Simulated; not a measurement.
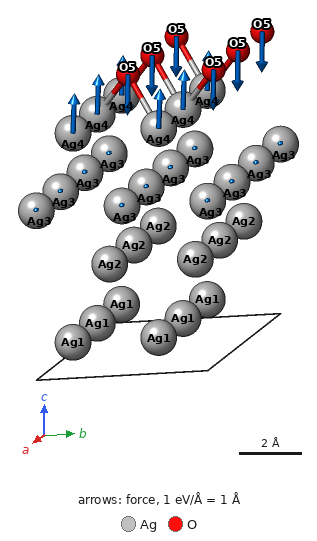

Starting geometry of a slab of composition Ag4O (cut from the Fm-3m phase) with the computed forces as blue arrows. The picture is a ball-and-stick view of the 3 × 2 repeat of the cell, outlined in the plane, without the vacuum, seen slightly off an axis.

Case: O put at a bridge Ag-Ag site. The slab is the (1 1 1) face of Ag with O on it. 2 atoms are held fixed.

Method: DFT PBEsol, scalar-relativistic, plane waves, PAW.

Input
```yaml
crystal:
  lattice:
    - [2.866903682, 0.0, 0.0]
    - [-1.433451841, 2.4828114189, 0.0]
    - [0.0, 0.0, 26.0224511627]
  atoms:
    - { symbol: Ag, position: [0.6666666667, 0.3333333333, 0.3266410203] }
    - { symbol: Ag, position: [0.3333333333, 0.6666666667, 0.4165947699] }
    - { symbol: Ag, position: [0.0, 0.0, 0.5051670358] }
    - { symbol: Ag, position: [0.6666666667, 0.3333333333, 0.5942154382] }
    - { symbol: O, position: [0.1666666667, -0.1666666667, 0.6541636725] }
basis:
  ecutwfc: 420
kpoints:
  mp_grid: { grid: [12, 12, 1] }
hamiltonian:
  xc: pbesol
scf:
  occupations: { method: gaussian, width: 0.1 }
output:
  forces: true
  eigenvalues: true
relax:
  adjacent_minimum: "off"
  f_tol: 0.03
  max_steps: 70
  constraints: [{ sites: [0, 1] }]
efield:
  axis: 3
  dipole_correction: true
  ramp_width: 0.04
```

Launched with:
```bash
dft run input.yaml --threads 2 --pin off --max-ram 5120MiB --backend cpu --events-out ev --progress --plain --runs-dir out
```

> Is this structure relaxed? If not, where do the atoms go?

It isn't relaxed: the largest force vector, on O5, is 1.37 eV/Å. The final displacements have little in common with the starting forces (cosine between the two patterns 0.24). The energy falls by 0.263 eV per cell of the calculation in 7 geometry steps. Largest force component: 1.4 eV/Å at the start, 0.024 eV/Å at the end. The atom that moves furthest is O5 (0.87 Å at 72° to the normal (−c side)). Largest moves by element: O 0.87 Å, Ag 0.02 Å. The lattice vectors keep their values. Some distances before and after: Ag4–O5 2.932 → 2.084 Å, Ag2–Ag3 2.838 → 2.862 Å, Ag4–O5 (another image) 2.119 → 2.100 Å, Ag3–Ag4 2.848 → 2.835 Å. New near contacts form, among them: Ag4–O5 (2.93 → 2.08 Å). Cost: 2.7 min on 2 threads of Arm Neoverse V1 (shared host), peak memory 0.6 GiB.

Limits of the set-up: the periodic images lie only 2.9 Å apart, so the values are limited by the cell's size.
